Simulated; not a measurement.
# TiAl₃: 6 runs along one coordinate

System: TiAl₃ (Immm, 4 atoms in the cell).
Method: DFT PBEsol, scalar-relativistic, plane waves, PAW, no spin polarisation.

The 6 runs differ only in the geometry, by a strain of the cell at fixed fractional positions. Against run 4, the strain is εyy = η. The structure derives from a Materials Project entry.

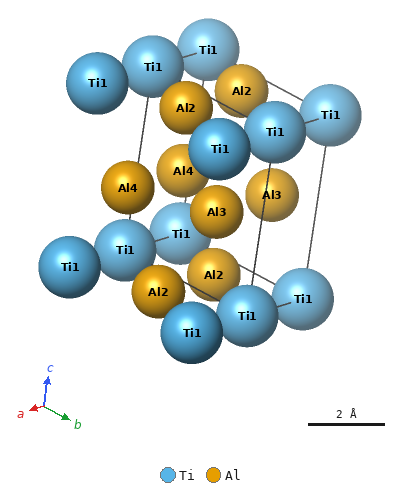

Figure 1. The structure of run 4 (spheres-only view of the reduced cell, repeated 2 × 1 × 1, seen slightly off an axis; atoms are numbered from 1 in the order of the input).

**Input of run 4**
```yaml
crystal:
  lattice:
    - [-1.9077740733, 1.926851814, 4.2769968076]
    - [1.9077740733, -1.926851814, 4.2769968076]
    - [1.9077740733, 1.926851814, -4.2769968076]
  atoms:
    - { symbol: Ti, position: [0.0, 0.0, 0.0] }
    - { symbol: Al, position: [0.5, 0.5, 0.0] }
    - { symbol: Al, position: [0.75, 0.25, 0.5] }
    - { symbol: Al, position: [0.25, 0.75, 0.5] }
basis:
  ecutwfc: 420
kpoints:
  mp_grid: { grid: [18, 18, 18] }
hamiltonian:
  xc: pbesol
scf:
  occupations: { method: gaussian, width: 0.15 }
output:
  forces: true
  stress: true
  eigenvalues: true
```

Command:
```bash
dft run input.yaml --threads 1 --pin off --max-ram 2560MiB --backend cpu --events-out ev --progress --plain --runs-dir out
```

Lattice vectors (Å) and fractional positions of run 4:
```
  -1.907774    1.926852    4.276997
   1.907774   -1.926852    4.276997
   1.907774    1.926852   -4.276997
Ti  0.000000  0.000000  0.000000
Al  0.500000  0.500000  0.000000
Al  0.750000  0.250000  0.500000
Al  0.250000  0.750000  0.500000
```

Run 5 differs from it as follows:
```diff
-    - [-1.9077740733, 1.926851814, 4.2769968076]
-    - [1.9077740733, -1.926851814, 4.2769968076]
-    - [1.9077740733, 1.926851814, -4.2769968076]
+    - [-1.9077740733, 1.9459295548, 4.2769968076]
+    - [1.9077740733, -1.9459295548, 4.2769968076]
+    - [1.9077740733, 1.9459295548, -4.2769968076]
```

**Results, with one run withheld**

```csv
run,strain parameter η (%),"free energy per atom, from the lowest run given (meV)",pressure (GPa)
1,−4.9505,15.69,5.07
2,−3.9604,8.35,3.70
3,−2.9703,3.18,2.40
4,0.0000,0.00,−1.09
5,0.9901,?,?
6,1.9802,7.46,−3.11
```

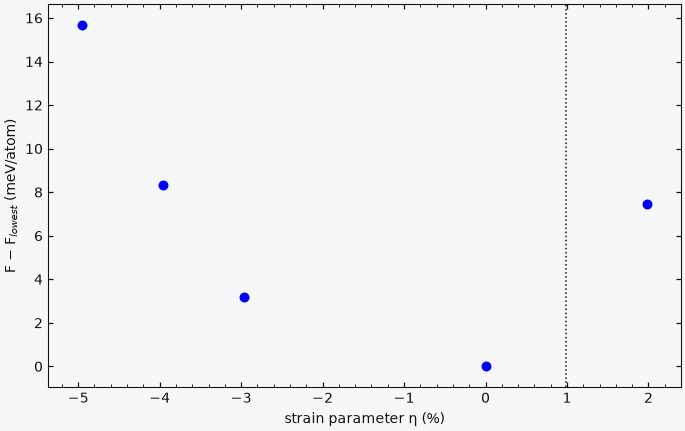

Figure 2. Free energy per atom of the runs given; the dotted line marks run 5.

What should run 5 give?

A cubic polynomial in the coordinate, fitted to the 5 runs given, misses them by under 0.01 meV per atom. With x = η + 1.9802, it reads F = 0.11151 − 2.0616 x + 1.0363 x² − 0.011917 x³ (meV per atom). At run 5 it gives 2.82 meV per atom, and the run itself gives 2.82. The fit has its minimum at η = −0.9678 %.

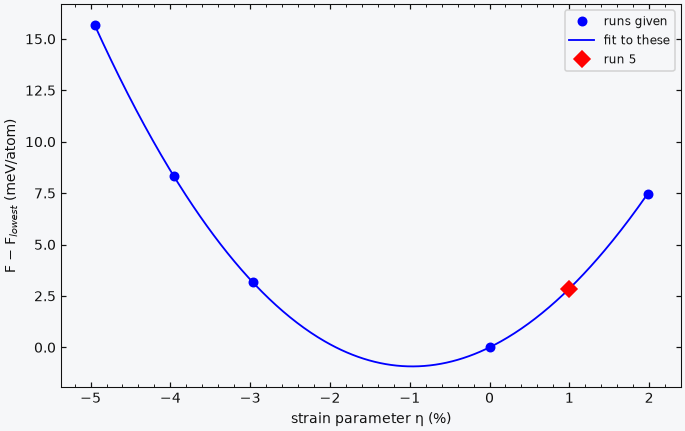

Figure 3. The fit and the withheld run.

**Output, shortened to warnings, some set-up lines, iterations and results (run 5)**
```
Basis set: ecut = 420 eV, 1271 PW (Γ), exchange–correlation on 72×72×72 points (8 copies of the dense FFT grid, shifted against one another)
Symmetry: 8 space group operations
k-points: 865 of 5832
Initial density: superposition of atomic densities (neutral atoms: chi_scale 0, normalization atom), corrected by the library's trained network
[...]
SCF iter   1: F=—  HF=-4049.156374 eV  |F-HF|=—  |Δ(HF+E_count)|=         —  Δρ=5.06e-3  dr2=1.76e-2  ethr=1.77e-3  ⟨swp⟩=5.3  Hψ=73966  notcnv=0
SCF iter   2: F=—  HF=-4049.153456 eV  |F-HF|=—  |Δ(HF+E_count)|=   2.92e-3  Δρ=2.01e-3  dr2=2.65e-3  ethr=8.36e-5  ⟨swp⟩=1.0  Hψ=19896  notcnv=0
SCF iter   3: F=—  HF=-4049.152989 eV  |F-HF|=—  |Δ(HF+E_count)|=   4.67e-4  Δρ=4.59e-4  dr2=1.78e-4  ethr=1.26e-5  ⟨swp⟩=2.2  Hψ=16256  notcnv=0
SCF iter   4: F=—  HF=-4049.152947 eV  |F-HF|=—  |Δ(HF+E_count)|=   4.28e-5  Δρ=4.65e-5  dr2=1.77e-6  ethr=8.48e-7  ⟨swp⟩=2.3  Hψ=17639  notcnv=0
SCF iter   5: F=—  HF=-4049.152955 eV  |F-HF|=—  |Δ(HF+E_count)|=   8.76e-6  Δρ=1.25e-5  dr2=8.67e-8  ethr=8.42e-9  ⟨swp⟩=2.4  Hψ=18372  notcnv=0
SCF iter   6: F=-4049.152955 eV  HF=-4049.152955 eV  |F-HF|=9.66e-10  |Δ(HF+E_count)|=   5.57e-9  Δρ=1.99e-6  dr2=2.34e-9  ethr=4.13e-10  ⟨swp⟩=2.1  Hψ=44085  notcnv=0
SCF 1 converged in 6 iterations: F = -4049.152955 eV  dr2 = 2.34e-9
SCF converged after 6 iterations
Free energy (F): -4049.152955 eV
Harris-Foulkes:  -4049.152955 eV  (|F-HF|=9.66e-10)
Internal energy: -4049.132857 eV  (E = F + TS)
E sigma→0 (E₀):  -4049.142906 eV
Entropy (-TS):   -0.020098 eV (-5.025 meV/atom)
Fermi energy:    9.454554 eV
--- Per-component energies (eV) ---
  E_band       = -154.019913
  E_kinetic    = 343.206487
  E_local      = -1195.361307  (includes V_loc(G=0)·N_el)
  E_nonlocal   = 41.601318
  E_hartree    = 524.744449
  E_xc         = -216.076563
  E_vxc        = -210.492043  (∫ρ·V_xc dr)
  E_paw        = -2387.611400  (= ΣΔE_a)
  E_vpaw       = -182.464633  (= ΣTr[D̂ρ^β])
  E_aug_tail   = 0.000108  (compensation charges beyond the density's cutoff)
  E_ewald      = -1159.832750
  E_core_change = 0.196801  (= ΣΔE_core)
  E_smearing   = -0.020098  (= −TS)
  E_closure    = -0.000000  (closes the sum)
  Σ components = -4049.152955   (vs F -4049.152955, Δ=0.00e0)
--- Forces (eV/Å), atoms counted from 1 ---
  atom   1  Ti     0.00000000    -0.00000000     0.00000000
  atom   2  Al    -0.00000000     0.00000000     0.00000000
  atom   3  Al     0.00000000     0.00000000     0.01306809
  atom   4  Al    -0.00000000    -0.00000000    -0.01306809
  max |Σ_I F_I| component: 1.16e-30 eV/Å
--- Stress (GPa, compression-positive) ---
       -1.620794       0.000000       0.000000
        0.000000      -3.850465      -0.000000
        0.000000      -0.000000      -0.926941
  P = ⅓ Tr σ = -2.1327 GPa (-21.327 kbar)
```

Cost: 6 timed runs behind this (PBEsol single point; inputs of 4 atoms) took 20 to 27 s of wall time each (median 21 s), on one thread of Intel Xeon 6975P-C (Granite Rapids). The hosts were shared, and the program was a development build.
